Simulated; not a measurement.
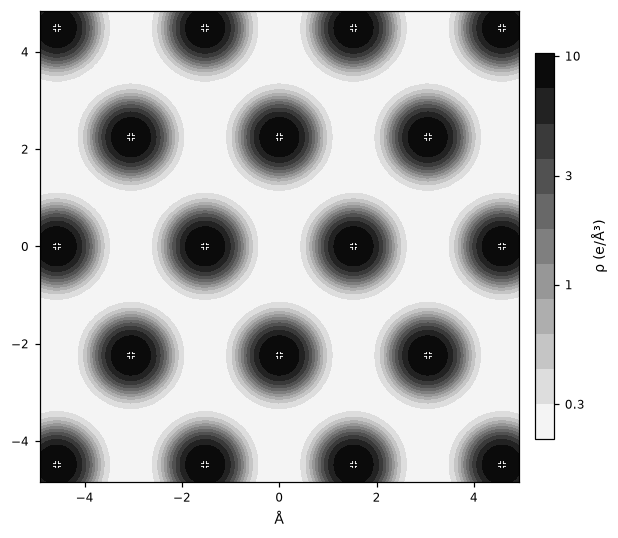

The valence electron density on a plane through atoms (crosses mark nuclei in the plane).

All numbers below come from an electronic-structure code, DFT PBEsol, scalar-relativistic, plane waves, PAW.

Candidates:
A. Ti, a = 3.05 Å, b = 3.05 Å, c = 3.29 Å, α = 90.00°, β = 90.00°, γ = 90.00°. Space group I4/mmm; changed on purpose from its base cell (strain -0.050 along x and y, +0.025 along z, atoms carried along); computed pressure about 10 GPa in this cell; computed without spin polarisation.
B. CoO, a = 3.04 Å, b = 3.04 Å, c = 5.27 Å, α = 90.00°, β = 90.00°, γ = 120.00°. Space group P6₃mc; a cell that goes back to a database of computed crystals (as listed there, or changed since), not necessarily the ambient phase; spin-polarised.

### Which system is this?

Candidate A: Ti on the (011̄) plane of the conventional cell, which holds Ti. Ti–Ti (2.71 Å): ρ at the midpoint is about 0.22 e/Å³.

Wall-clock times: PBEsol single point, 5.2 s on 2 threads of virtual AMD Turin (Zen 5); PBEsol cell relaxation (4 atoms), 4.4 min on 2 threads of Intel Xeon Platinum 8488C (Sapphire Rapids). This isn't a like-for-like benchmark. The hosts were shared with other jobs. The program was a development build.
